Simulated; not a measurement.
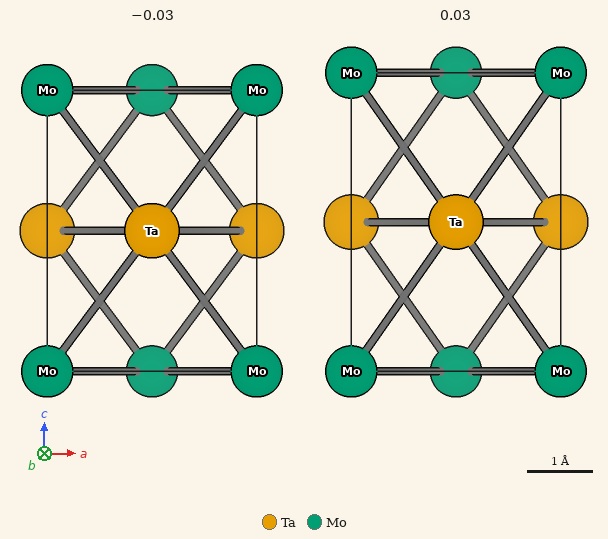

Crystalline TaMo (set up in Cmmm), under strain along c alone (the other axes held, atoms fixed by symmetry), with energies (extrapolated to zero smearing) counted from the relaxed crystal, which is the row at zero. The picture shows the first and the last member. The picture is a ball-and-stick view of the cell of the calculation, seen along the b axis.

Computed with an electronic-structure code: DFT PBE, scalar-relativistic, plane waves, PAW. Set-up: plane-wave cutoff 420 eV; k-point mesh 14 × 10 × 10; occupations gaussian; smearing width 0.1 eV; no spin polarisation.

```tsv
strain	energy (meV/atom)	a (Å)	b (Å)	c (Å)
−0.03	17.71	3.236	4.659	4.347
−0.02	?	?	?	?
−0.01	1.78	3.236	4.659	4.437
0.0	0.00	3.236	4.659	4.482
0.01	1.98	3.236	4.659	4.527
0.02	7.43	3.236	4.659	4.571
0.03	16.02	3.236	4.659	4.616
```

Estimate the missing row from the others, and compare with the calculation.

A parabola through three neighbouring rows (−0.03, −0.01, 0.0) gives, with Lagrange weights, (0.3333)(17.71) + (1.0000)(1.78) + (−0.3333)(0.00) = 7.68 meV/atom. The calculation gives 7.58 meV/atom (a = 3.236 Å, b = 4.659 Å, c = 4.392 Å). The estimate is 0.10 meV/atom too high. From the first member to the last: Mo–Ta 2.710 → 2.819 Å, Mo–Ta 3.186 → 3.279 Å.

The whole series:

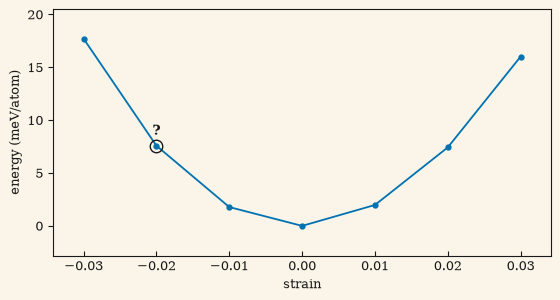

Timing: 6 of the runs behind this (PBE single point; inputs of 4 atoms) took 14 to 17 s of wall time each (median 15 s), on one thread (processor not recorded). The program was a development build.
